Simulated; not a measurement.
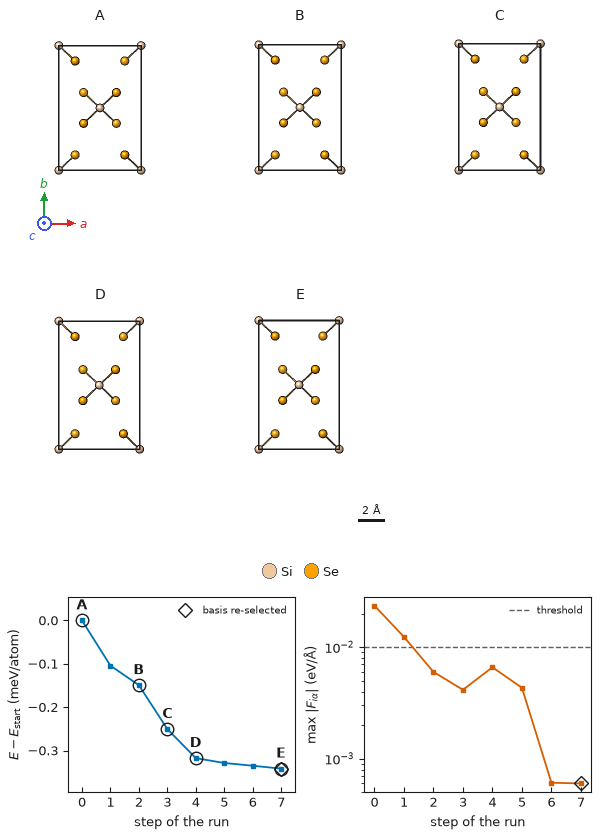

Frames of a relaxation of solid SiSe$_{2}$ (built on the database_72 type), marked on the history of the run. The picture is a ball-and-stick view of the conventional cell (2 times the calculation's cell), seen along the c axis. Lengths and directions refer to the drawn axes.

Case: structure reported for this formula (Ibam, No. 72).

Level of theory: DFT r2SCAN, scalar-relativistic, plane waves, PAW.

Input
```yaml
crystal:
  lattice:
    - [-3.1961783411, 4.8443931905, 2.9487850704]
    - [3.1961783411, -4.8443931905, 2.9487850704]
    - [3.1961783411, 4.8443931905, -2.9487850704]
  atoms:
    - { symbol: Si, position: [0.25, 0.25, 0.0] }
    - { symbol: Si, position: [0.75, 0.75, 0.0] }
    - { symbol: Se, position: [0.1233412128, 0.8012455703, 0.9245867831] }
    - { symbol: Se, position: [0.8766587872, 0.1987544297, 0.0754132169] }
    - { symbol: Se, position: [0.6233412128, 0.6987544297, 0.3220956425] }
    - { symbol: Se, position: [0.3766587872, 0.3012455703, 0.6779043575] }
basis:
  ecutwfc: 500
kpoints:
  mp_grid: { grid: [6, 6, 6] }
hamiltonian:
  xc: r2scan
scf:
  occupations: { method: gaussian, width: 0.02 }
output:
  forces: true
  stress: true
  eigenvalues: true
  write_density: true
  write_potential: true
  elf: true
  volumetric_format: npy
relax:
  adjacent_minimum: "off"
  f_tol: 0.01
  max_steps: 80
  cell: { stress_tol: 0.05 }
```

Run as
```bash
dft run input.yaml --threads 1 --pin off --max-ram 2560MiB --backend cpu --events-out ev --progress --plain --runs-dir out
```

**What happens along the run?**

The energy falls by 0.3 meV per atom in 6 accepted moves (7 points after the start). The largest force component goes from 0.024 to 0.0006 eV/Å. Pressure: 0.06 GPa at the start and 0.00 GPa at the end. At 1 point the geometry stayed and the basis and grid were re-selected for the new cell (energy shift of less than 0.05 meV per atom at most each time). The largest moves relative to the cell, 0.037 Å, are those of Se3, Se4, Se5 and Se6. Se5 goes along [3 −2 0]. Si stays in place. Cell: a 6.392 → 6.242 Å (−2.3 %), b 9.689 → 10.005 Å (+3.3 %), c 5.898 → 5.878 Å (−0.3 %). Volume +0.5 %. The space group stays Ibam (No. 72). The run took 5.5 min on 1 thread of Intel(R) Xeon(R) Platinum 8259CL CPU @ 2.50GHz (Skylake/Cascade Lake), on a shared host, peak memory 1.2 GiB. Energy changes below include the shifts from bases selected anew. From step 0 to 2: volume +0.5 %, energy −0.1 meV per atom. From step 2 to 3: energy −0.1 meV per atom. From step 3 to 4: volume +0.2 %, energy −0.1 meV per atom. From step 4 to 7: volume −0.2 %, energy 0.0 meV per atom.

```
step  E − E(0), meV/atom  largest force component, eV/Å  pressure, GPa  volume, Å³/atom                      note
   0                0.00                         0.0235           0.06           30.438                          
   1               -0.10                         0.0123           0.01           30.485                          
   2               -0.15                         0.0060           0.00           30.585                          
   3               -0.25                         0.0041           0.00           30.585                          
   4               -0.32                         0.0066           0.00           30.659                          
   5               -0.33                         0.0043           0.00           30.639                          
   6               -0.34                         0.0006           0.00           30.593                          
   7               -0.34                         0.0006           0.00           30.593  same geometry, new basis
```
